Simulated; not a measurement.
**Rh: a changed input and its effect**

System: Rh (Fm-3m, 1 atom in the cell).
Method of run 1: DFT PBEsol, scalar-relativistic, plane waves, PAW, no spin polarisation.

The structure derives from an entry of the Crystallography Open Database. Text and figures count atoms from 1; the logs count them from 0 in places.

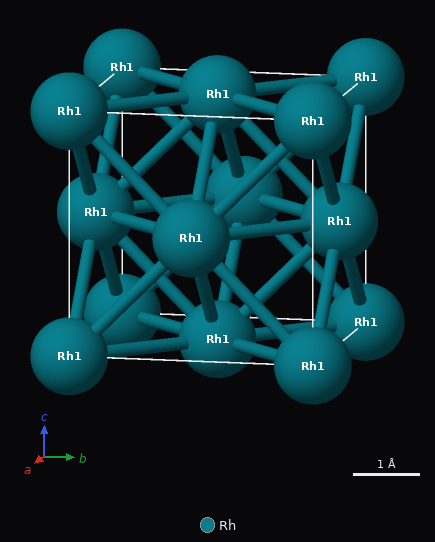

The input geometry (ball-and-stick view of the cell 4 times as large as that of the calculation, set on its symmetry axes, seen slightly off an axis; atoms are numbered from 1 in the order of the input).

Input, run 1:
```yaml
crystal:
  lattice:
    - [2.6728587958, 0.0, 0.0]
    - [-1.3364293979, 2.3147636179, 0.0]
    - [1.3364293979, 0.7715878726, 2.1823800681]
  atoms:
    - { symbol: Rh, position: [0.0, 0.0, 0.0] }
basis:
  ecutwfc: 420
kpoints:
  mp_grid: { grid: [15, 15, 16] }
hamiltonian:
  xc: pbesol
scf:
  occupations: { method: gaussian, width: 0.1 }
output:
  forces: true
  stress: true
  eigenvalues: true
```

Command:
```bash
dft run input.yaml --threads 2 --pin off --max-ram 6144MiB --backend cpu --events-out ev --progress --plain --runs-dir out
```

Hardware: 2 threads of an Arm (aarch64) CPU, shared host.

Output, shortened to warnings, some set-up lines, iterations and results (run 1):
```
Warning: crystal.symmetry: narrowed to the stabiliser of the k-point mesh — unitary ops 48 → 4; excluded 44 operations that carry a point of the 15×15×16 mesh (shift [0, 0, 0]) off the mesh (the run samples exactly the mesh kpoints.mp_grid names, as under crystal.symmetry.detect: false, and its converged state has the mesh's symmetry, not the crystal's; ε∞, the Born charges and the force …
Basis set: ecut = 420 eV, 259 PW (Γ), exchange–correlation on 36×36×36 points (8 copies of the dense FFT grid, shifted against one another)
Symmetry: 4 space group operations
k-points: 968 of 3600
Initial density: superposition of atomic densities (neutral atoms: chi_scale 0, normalization atom), corrected by the library's trained network
[...]
SCF iter   1: F=—  HF=-6338.752595 eV  |F-HF|=—  |Δ(HF+E_count)|=         —  Δρ=9.98e-3  dr2=1.08e-2  ethr=1.77e-3  ⟨swp⟩=4.9  Hψ=69402  notcnv=0
SCF iter   2: F=—  HF=-6338.749568 eV  |F-HF|=—  |Δ(HF+E_count)|=   3.03e-3  Δρ=3.80e-3  dr2=1.10e-3  ethr=6.34e-5  ⟨swp⟩=2.7  Hψ=28066  notcnv=0  defer=53
SCF iter   3: F=—  HF=-6338.749248 eV  |F-HF|=—  |Δ(HF+E_count)|=   3.20e-4  Δρ=1.45e-3  dr2=5.11e-5  ethr=6.48e-6  ⟨swp⟩=2.4  Hψ=18183  notcnv=0  defer=53
SCF iter   4: F=—  HF=-6338.749242 eV  |F-HF|=—  |Δ(HF+E_count)|=   6.27e-6  Δρ=1.04e-4  dr2=4.79e-7  ethr=3.01e-7  ⟨swp⟩=2.0  Hψ=20599  notcnv=0  defer=53
SCF iter   5: F=-6338.749242 eV  HF=-6338.749242 eV  |F-HF|=6.81e-9  |Δ(HF+E_count)|=   8.20e-8  Δρ=3.39e-5  dr2=3.22e-8  ethr=2.82e-9  ⟨swp⟩=1.3  Hψ=13276  notcnv=0  defer=53
SCF iter   6: F=-6338.749242 eV  HF=-6338.749242 eV  |F-HF|=1.42e-9  |Δ(HF+E_count)|=   1.07e-8  Δρ=9.18e-6  dr2=2.78e-9  ethr=1.89e-10  ⟨swp⟩=2.9  Hψ=46180  notcnv=0
SCF 1 converged in 6 iterations: F = -6338.749242 eV  dr2 = 2.78e-9
SCF converged after 6 iterations
Free energy (F): -6338.749242 eV
Harris-Foulkes:  -6338.749242 eV  (|F-HF|=1.42e-9)
Internal energy: -6338.742422 eV  (E = F + TS)
E sigma→0 (E₀):  -6338.745832 eV
Entropy (-TS):   -0.006820 eV (-6.820 meV/atom)
Fermi energy:    22.776487 eV
--- Per-component energies (eV) ---
  E_band       = -79.893410
  E_kinetic    = 573.699939
  E_local      = -1541.065643  (includes V_loc(G=0)·N_el)
  E_nonlocal   = 356.243006
  E_hartree    = 540.541533
  E_xc         = -220.851990
  E_vxc        = -278.286296  (∫ρ·V_xc dr)
  E_paw        = -3523.786428  (= ΣΔE_a)
  E_vpaw       = -271.569517  (= ΣTr[D̂ρ^β])
  E_aug_tail   = 0.000801  (compensation charges beyond the density's cutoff)
  E_ewald      = -2523.799839
  E_core_change = 0.276200  (= ΣΔE_core)
  E_smearing   = -0.006820  (= −TS)
  E_closure    = -0.000000  (closes the sum)
  Σ components = -6338.749242   (vs F -6338.749242, Δ=0.00e0)
--- Forces (eV/Å), atoms counted from 1 ---
  atom   1  Rh     0.00000000     0.00000000     0.00000000
  max |Σ_I F_I| component: 1.23e-32 eV/Å
--- Stress (GPa, compression-positive) ---
       -0.028667       0.089251       0.024234
        0.089251      -0.131725       0.013992
        0.024233       0.013991       0.153824
  P = ⅓ Tr σ = -0.0022 GPa (-0.022 kbar)
```

The input of run 2 differs as follows (lines with − go, lines with + come):
```diff
-  mp_grid: { grid: [15, 15, 16] }
+  mp_grid: { grid: [10, 10, 11] }
+  initial_density: { chi_scale: 0.0 }
```

How does run 2 compare with run 1?

The free energy of run 2 is 7.4 meV per atom lower, which comes mainly from the change of mesh; a solver setting shouldn't move a converged energy. The number of SCF iterations is the same. The irreducible k-points go from 968 to 306.

Output, shortened to warnings, some set-up lines, iterations and results (run 2):
```
Warning: crystal.symmetry: narrowed to the stabiliser of the k-point mesh — unitary ops 48 → 4; excluded 44 operations that carry a point of the 10×10×11 mesh (shift [0, 0, 0]) off the mesh (the run samples exactly the mesh kpoints.mp_grid names, as under crystal.symmetry.detect: false, and its converged state has the mesh's symmetry, not the crystal's; ε∞, the Born charges and the force …
Basis set: ecut = 420 eV, 259 PW (Γ), exchange–correlation on 36×36×36 points (8 copies of the dense FFT grid, shifted against one another)
Symmetry: 4 space group operations
k-points: 306 of 1100
Initial density: superposition of atomic densities (chi_scale 0, normalization cell)
[...]
SCF iter   1: F=—  HF=-6339.363463 eV  |F-HF|=—  |Δ(HF+E_count)|=         —  Δρ=1.28e-1  dr2=1.99e0  ethr=3.10e-3  ⟨swp⟩=4.8  Hψ=21302  notcnv=0
SCF iter   2: F=—  HF=-6338.813737 eV  |F-HF|=—  |Δ(HF+E_count)|=   5.50e-1  Δρ=4.78e-2  dr2=1.67e-1  ethr=3.10e-3  ⟨swp⟩=2.2  Hψ=10062  notcnv=0  defer=106
SCF iter   3: F=—  HF=-6338.759310 eV  |F-HF|=—  |Δ(HF+E_count)|=   5.44e-2  Δρ=1.59e-2  dr2=8.72e-3  ethr=9.83e-4  ⟨swp⟩=2.6  Hψ=7702  notcnv=0  defer=106
SCF iter   4: F=—  HF=-6338.756653 eV  |F-HF|=—  |Δ(HF+E_count)|=   2.66e-3  Δρ=8.01e-4  dr2=2.02e-5  ethr=5.13e-5  ⟨swp⟩=1.6  Hψ=4712  notcnv=0  defer=106
SCF iter   5: F=—  HF=-6338.756667 eV  |F-HF|=—  |Δ(HF+E_count)|=   1.38e-5  Δρ=1.78e-4  dr2=6.91e-7  ethr=1.19e-7  ⟨swp⟩=2.6  Hψ=6438  notcnv=0  defer=106
SCF iter   6: F=-6338.756667 eV  HF=-6338.756667 eV  |F-HF|=3.31e-8  |Δ(HF+E_count)|=   1.76e-7  Δρ=3.62e-5  dr2=6.73e-8  ethr=5.88e-10  ⟨swp⟩=6.6  Hψ=19385  notcnv=0
SCF 1 converged in 6 iterations: F = -6338.756667 eV  dr2 = 6.73e-8
SCF converged after 6 iterations
Free energy (F): -6338.756667 eV
Harris-Foulkes:  -6338.756667 eV  (|F-HF|=3.31e-8)
Internal energy: -6338.751484 eV  (E = F + TS)
E sigma→0 (E₀):  -6338.754075 eV
Entropy (-TS):   -0.005183 eV (-5.183 meV/atom)
Fermi energy:    22.793163 eV
--- Per-component energies (eV) ---
  E_band       = -79.783702
  E_kinetic    = 573.753031
  E_local      = -1541.290743  (includes V_loc(G=0)·N_el)
  E_nonlocal   = 356.294917
  E_hartree    = 540.685300
  E_xc         = -220.854843
  E_vxc        = -278.290083  (∫ρ·V_xc dr)
  E_paw        = -3523.816308  (= ΣΔE_a)
  E_vpaw       = -271.614710  (= ΣTr[D̂ρ^β])
  E_aug_tail   = 0.000802  (compensation charges beyond the density's cutoff)
  E_ewald      = -2523.799839
  E_core_change = 0.276200  (= ΣΔE_core)
  E_smearing   = -0.005183  (= −TS)
  E_closure    = -0.000000  (closes the sum)
  Σ components = -6338.756667   (vs F -6338.756667, Δ=0.00e0)
--- Forces (eV/Å), atoms counted from 1 ---
  atom   1  Rh     0.00000000     0.00000000     0.00000000
  max |Σ_I F_I| component: 6.16e-33 eV/Å
--- Stress (GPa, compression-positive) ---
       -0.273125       0.232603       0.296707
        0.232603      -0.541713       0.171304
        0.296703       0.171302       0.585912
  P = ⅓ Tr σ = -0.0763 GPa (-0.763 kbar)
```

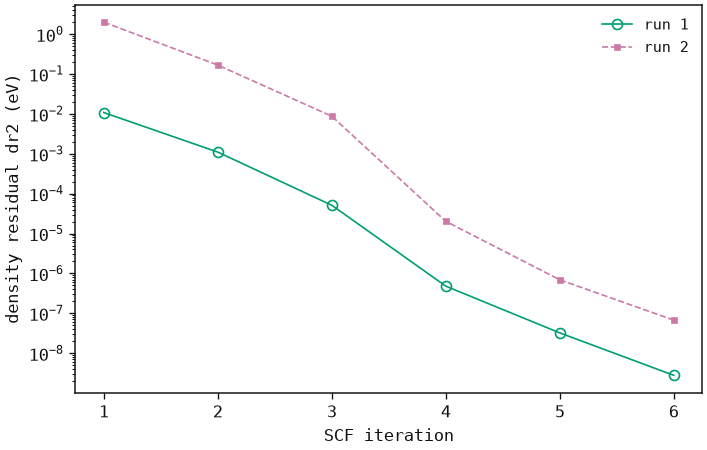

Convergence of the two runs: density residual dr2 against the SCF iteration. Run 1 takes 6 iterations in all, and run 2 takes 6.

The two runs side by side:

```csv
quantity,run 1,run 2
outcome,converged,converged
free energy per atom (eV),−6338.7492,−6338.7567
"energy per atom, smearing taken to zero (eV)",−6338.7458,−6338.7541
gap on the mesh (eV),0.00,0.00
pressure (GPa),0.00,−0.08
largest force (eV/Å),0.000,0.000
SCF iterations,6,6
irreducible k-points,968,306
plane waves at Γ,259,259
wall time (shared host),3.9 s,1.4 s
```

For both runs: Warnings: the k-point mesh lowers the symmetry that the run can use. For run 2: These settings are looser than, or depart from, a standard set-up, so the numbers are not reference values for this system.

Hardware for the timed runs behind this: 2 threads of Arm Neoverse V2. The machines were shared with other jobs. The program was a development build.
